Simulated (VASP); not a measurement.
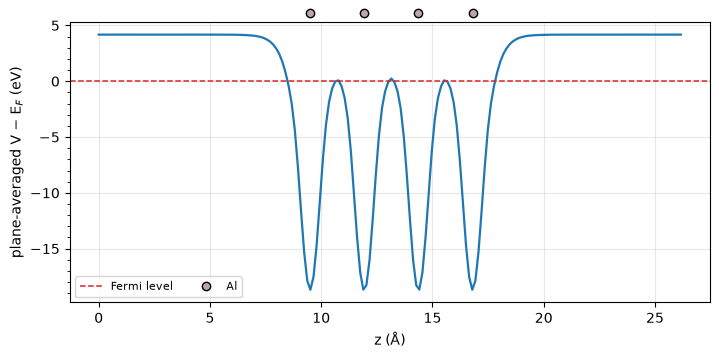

Figure 1: Al (slab). Plane average of the electrostatic potential energy of an electron across the slab. Circles mark the heights of the atoms.

Not relaxed (largest force 0.3 eV/Å).

Computed with VASP 6.6.1, Kohn-Sham DFT of a periodic cell, r2SCAN, VASP PAW PBE potentials, recommended.

In a PAW calculation such maps are meaningful between the atoms, not at the nuclei.

How far above the Fermi level of the calculation is the vacuum level?

Answer. 4.2 eV.

How thick is the slab, and how wide the vacuum?

Answer. The outermost nuclei are 7.3 Å apart, in 4 atomic planes; the rest of the cell's height, 19.0 Å, is vacuum.

Timing: the r2SCAN single point behind this (4 atoms in its input) took 48 s of wall time on one MPI rank of Intel Xeon 6975P-C (Granite Rapids). The host was shared with other jobs, which can slow a run.
